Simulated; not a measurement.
Ag: several calculations on one system

**1. Relaxation**

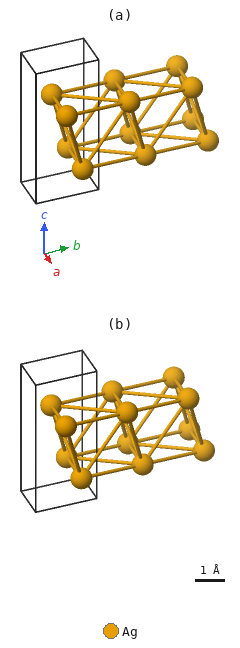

The structure of a crystal of Ag (set up in P6_3/mmc) before (top) and after (bottom) a relaxation, at one scale.

The picture is a ball-and-stick view of the cell of the calculation, repeated 2 × 3 × 1 with one cell outlined, seen slightly off an axis.

Level of theory: DFT PBEsol, scalar-relativistic, plane waves, PAW. Set-up: plane-wave cutoff 420 eV; k-point mesh 18 × 18 × 10; occupations gaussian; smearing width 0.1 eV; no spin polarisation; cell and atoms relaxed; force threshold 0.005 eV/Å; at most 80 steps.

Q: Summarise the run.

A: Over 3 accepted moves (5 points after the start) the energy falls by 23.4 meV per atom. All forces vanish by symmetry, so only the cell relaxes. The pressure goes from −6.30 to 0.01 GPa. The line search rejected the trial step at point 1 of the run, counted from 0. The SCF was repeated once at an unchanged geometry on a basis and grid sized afresh for the cell, which shifted the energy by 0.3 meV per atom at most. The atoms keep their places relative to the cell (all moves are under 0.005 Å). The volume changes by −6.2 %, with a = b 2.930 → 2.867 Å (−2.1 %), c 4.790 → 4.691 Å (−2.1 %). Some distances before and after: Ag–Ag 2.932 → 2.871 Å. The space group stays P6_3/mmc (No. 194).

**2. Relaxation**

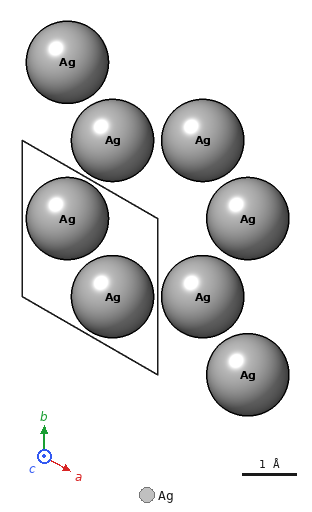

A crystal of Ag (set up in P6_3/mmc), before the relaxation. A spheres-only model of the cell of the calculation, repeated 2 × 2 × 1 with one cell outlined, seen along the c axis.

All numbers below come from DFT r2SCAN, scalar-relativistic, plane waves, PAW.

Input file:
```yaml
crystal:
  lattice:
    - [2.9299980804, 0.0, 0.0]
    - [-1.4649990402, 2.5374527707, 0.0]
    - [0.0, 0.0, 4.79]
  atoms:
    - { symbol: Ag, position: [0.3333333333, 0.6666666667, 0.25] }
    - { symbol: Ag, position: [0.6666666667, 0.3333333333, 0.75] }
basis:
  ecutwfc: 500
kpoints:
  mp_grid: { grid: [18, 18, 10] }
hamiltonian:
  xc: r2scan
scf:
  occupations: { method: gaussian, width: 0.1 }
output:
  forces: true
  stress: true
  eigenvalues: true
  write_density: true
  write_potential: true
  elf: true
  volumetric_format: npy
relax:
  adjacent_minimum: "off"
  f_tol: 0.005
  max_steps: 80
  cell: { stress_tol: 0.05 }
```

Run as
```bash
dft run input.yaml --threads 2 --pin off --max-ram 5120MiB --backend cpu --events-out ev --progress --plain --runs-dir out
```

### Where does the relaxation end?

The energy falls by 3.9 meV per atom in 2 accepted moves (4 points after the start). All forces vanish by symmetry, so only the cell relaxes. Pressure: −2.56 GPa at the start and −0.01 GPa at the end. The line search rejected the trial step at point 1 of the run, counted from 0. The SCF was repeated once at an unchanged geometry on a basis and grid sized afresh for the cell, which shifted the energy by 0.3 meV per atom at most. No atom moves by more than 0.005 Å relative to the cell. The volume changes by −2.7 %, with a = b 2.930 → 2.904 Å (−0.9 %), c 4.790 → 4.748 Å (−0.9 %). Near-neighbour distances that change, for instance: Ag1–Ag1 2.930 → 2.904 Å, Ag1–Ag2 2.932 → 2.906 Å. The space group stays P6_3/mmc (No. 194). Cost: 52 s on 2 threads of Intel(R) Xeon(R) Platinum 8488C (Sapphire Rapids), on a shared host, peak memory 0.6 GiB.

The end point in the same view:

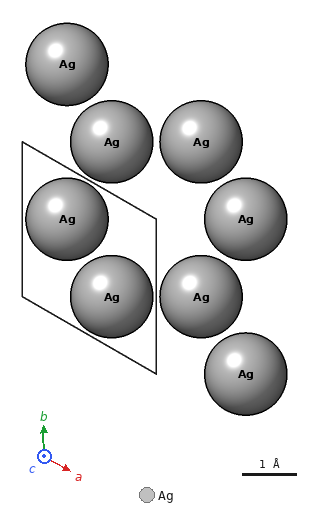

**3. Scan**

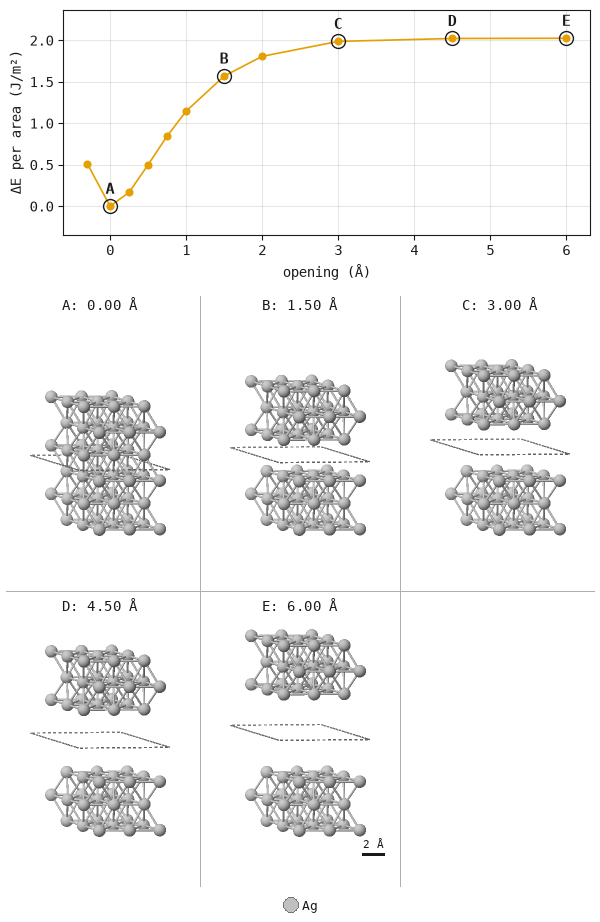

A crystal of Ag (P6_3/mmc): the crystal is pulled apart rigidly along the normal of the (0 0 1) plane of the conventional cell, at a cut between a plane of Ag below and one of Ag above, 2.35 Å apart. One cut stands in each cell, which starts 14.1 Å high; nothing is relaxed, and the dashed outline marks the cut. The lettered frames are marked on the plot. The picture is a ball-and-stick view of the layers on both sides of the cut, seen from the side, nearly along the cut plane.

All numbers below come from DFT PBEsol, scalar-relativistic, plane waves, PAW. (plane-wave cutoff 420 eV; k-point mesh 24 × 24 × 5; occupations gaussian; smearing width 0.15 eV; no spin polarisation). Energies (free energies at the smearing named) are counted from the relaxed crystal.

Read off the main features of the energy profile.

Answer. At the widest opening, 6.00 Å, the energy has risen by 2.024 J/m², where the curve has levelled off: this is the ideal work of separation, the sum of the two unrelaxed surface energies of a slab 14.1 Å thick. The steepest rise lies between 0.50 Å and 0.75 Å, with a mean traction of about 14 GPa. Pressing the cut together by 0.30 Å costs 0.513 J/m².
